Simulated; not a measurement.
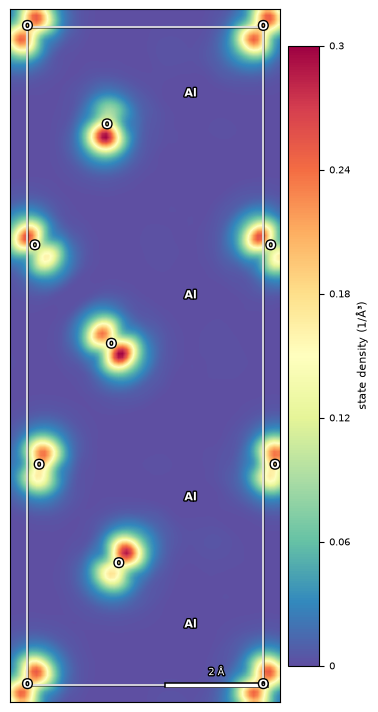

Figure. Al₂O₃. Density of the Kohn–Sham states from −0.6 to 0.0 eV about the valence-band maximum (the top of the valence band), scaled to one electron a cell: a map on the (010) plane of the conventional cell.

Space group R-3; the calculation finds a residual pressure of about −4 GPa at this fixed cell. This isn't the usual form at ambient conditions. The cell comes from a database of computed structures, not from a measurement.

Theory: DFT LDA, scalar-relativistic, plane waves, PAW.

The plotted fields are those of the smooth pseudo-waves, so they aren't physical inside the PAW spheres.

```xyz
30
Lattice="4.7976 0.0000 0.0000 -2.3988 -4.1548 0.0000 0.0000 0.0000 -13.3881" Properties=species:S:1:pos:R:3 pbc="T T T"
Al    2.3988   -1.3849   -4.4627
Al    0.0000    0.0000    0.0000
Al    0.0000   -2.7699   -8.9255
Al    0.0000   -2.7699   -2.2314
Al    2.3988   -1.3849  -11.1567
Al    0.0000    0.0000   -6.6941
Al    2.3988   -1.3849   -8.5703
Al    0.0000    0.0000   -4.1075
Al    0.0000   -2.7699  -13.0329
Al    2.3988   -1.3849   -0.3552
Al    0.0000   -2.7699   -4.8179
Al    0.0000    0.0000   -9.2806
O     0.6910   -4.0672   -3.4614
O     3.0898   -2.6822  -12.3868
O     0.6910   -1.2973   -7.9242
O     1.4690   -2.8201   -1.0013
O     3.8678   -1.4352   -9.9268
O     1.4690   -0.0502   -5.4640
O    -0.7780   -4.0170   -1.0013
O     4.0196   -1.2471   -5.4640
O     1.6208   -2.6320   -9.9268
O     0.7780   -1.5228   -3.4614
O    -1.6208   -2.9078   -7.9242
O     3.1768   -0.1379  -12.3868
O     0.9298   -4.1046   -7.9242
O    -1.4690   -2.7197   -3.4614
O     0.9298   -1.3347  -12.3868
O     1.7078   -2.8575   -5.4640
O    -0.6910   -1.4726   -1.0013
O     1.7078   -0.0877   -9.9268
```

What is the character of these states?

Löwdin projections on the PAW files' atomic orbitals give O 2p (over 95 %).
- In space (atomic cells sized by Bader volumes) the density divides as O over 95 % and Al little.
- It nearly vanishes midway along the shortest Al–Al contact.

The run took 3.6 s on 2 threads of Intel(R) Xeon(R) Platinum 8375C CPU @ 2.90GHz (Ice Lake), with other jobs on the host, peak memory 0.46 GiB.
